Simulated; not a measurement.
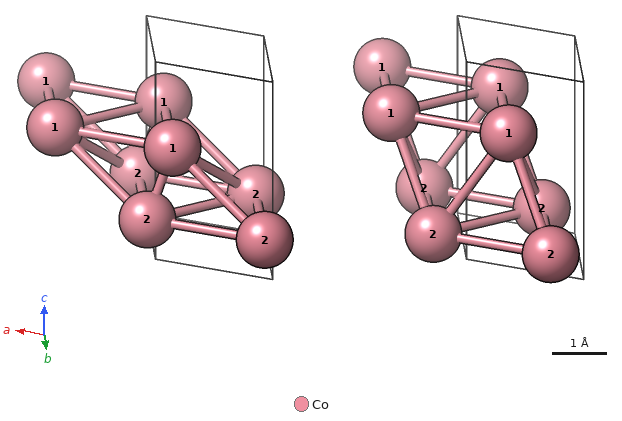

Two geometries of a crystal of Co (set up in P-1), drawn at one scale. One is the start of a relaxation, the other its converged end. Style: ball-and-stick. Shown: the cell of the calculation, reduced to other axes, repeated 2 × 2 × 1 with one cell outlined, from a free direction. Lengths and directions refer to the drawn axes.

Method: DFT PBEsol, scalar-relativistic, plane waves, PAW. Set-up: plane-wave cutoff 420 eV; k-point mesh 18 × 18 × 8; occupations gaussian; smearing width 0.15 eV; collinear spin; cell and atoms relaxed; force threshold 0.01 eV/Å; at most 80 steps.

Q: Which one is relaxed?

A: The right one is the relaxed one. Case: all atoms moved at random, sigma 0.4 Å for each component; relaxed back. The largest moves relative to the cell, 0.56 Å, are those of Co1 and Co2. Co1 goes along [−3 −1 1]. The drawn cell changes at constant volume: a = b unchanged at 2.456 Å, c 3.969 → 3.971 Å (0.0 %). Near-neighbour distances that change, for instance: Co1–Co2 1.468 → 2.440 Å, Co1–Co2 (another image) 3.355 → 2.440 Å, Co1–Co2 (another image) 3.258 → 2.440 Å, Co1–Co2 (another image) 2.638 → 2.440 Å. New near contacts form, among them: Co1–Co2 (3.26 → 2.44 Å), Co1–Co2 (3.36 → 2.44 Å). The space group (tolerance 0.01 Å) goes from P-1 (No. 2) to P6_3/mmc (No. 194). The energy falls by 4199 meV per atom in 9 accepted moves (11 points after the start). Largest force component: 35 eV/Å at the start, under 0.0001 eV/Å at the end. The pressure goes from 152.07 to −0.03 GPa. The SCF was repeated twice at an unchanged geometry on a basis and grid sized afresh for the cell, which shifted the energy by 0.2 meV per atom at most.

Timing: the PBEsol cell relaxation behind this (2 atoms in its input) took 9.9 min of wall time on 2 threads of Arm Neoverse V2, with a peak memory of 1.2 GiB. The command was `dft run input.yaml --threads 2 --pin off --max-ram 5120MiB --backend cpu --events-out ev --progress --plain --runs-dir out`. The host was shared with other jobs. The program was a development build.
